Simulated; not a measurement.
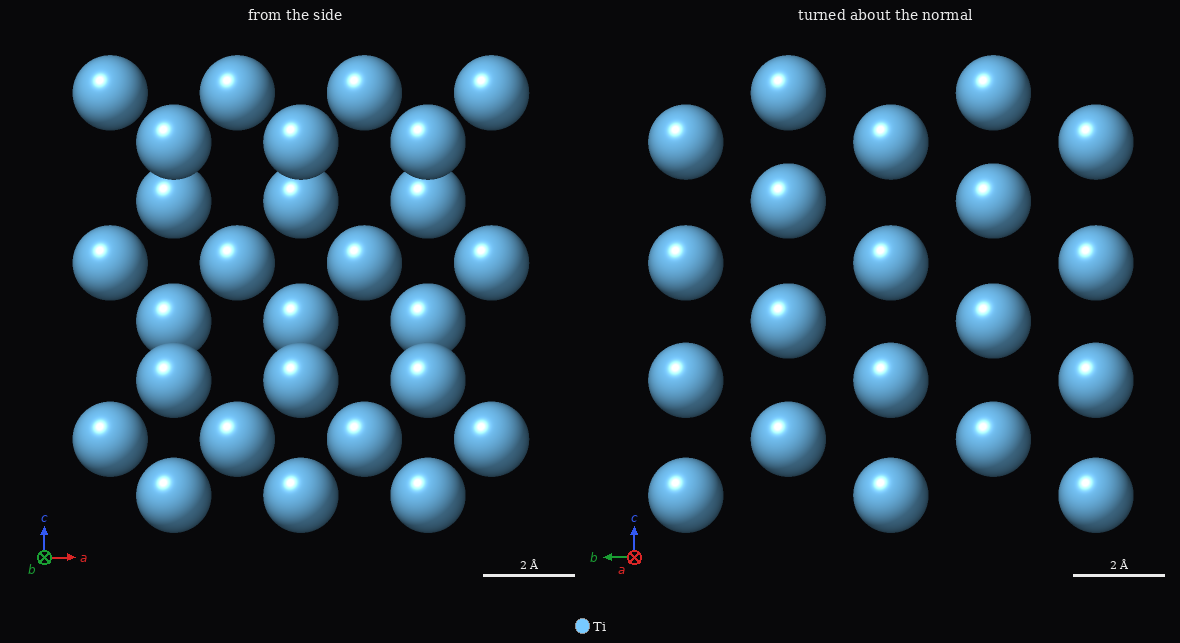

A spheres-only picture of a periodic slab, seen from the side and turned about the normal. The surface normal points up in side views; the vacuum is left out. 3×2 cells are drawn in the plane, with atoms at the edges repeated.

The cell holds 8 Ti. The slab was cut from bulk Ti (P6/mmm).

**How thick is it?**

About 9 Å from the lowest to the highest atom.

**State the number of planes and their content from above.**

Eight planes: Ti / Ti / Ti / Ti / Ti / Ti / Ti / Ti.

**What is the orientation of the surface?**

(1 0 0).

Calculation details: unnamed code, DFT PBEsol, scalar-relativistic, plane waves, PAW; E_cut = 420 eV, 12×8×1 k-mesh, Gaussian smearing of 0.1 eV, no spin polarisation.

**State the work functions.**

3.73 eV at the top and 3.50 eV at the bottom.

It derives from a structure based on an entry of the Materials Project, from which, or from its relaxed cell, a slab was cut. The atoms were relaxed in a fixed cell with the program, DFT PBEsol, scalar-relativistic, plane waves, PAW.

Run time: the PBEsol relaxation behind this (8 atoms in its input) took 3.5 min of wall time on one thread of Arm Neoverse V2, with a peak memory of 0.71 GiB. The host was shared, so the time is rough. The program was a development build.
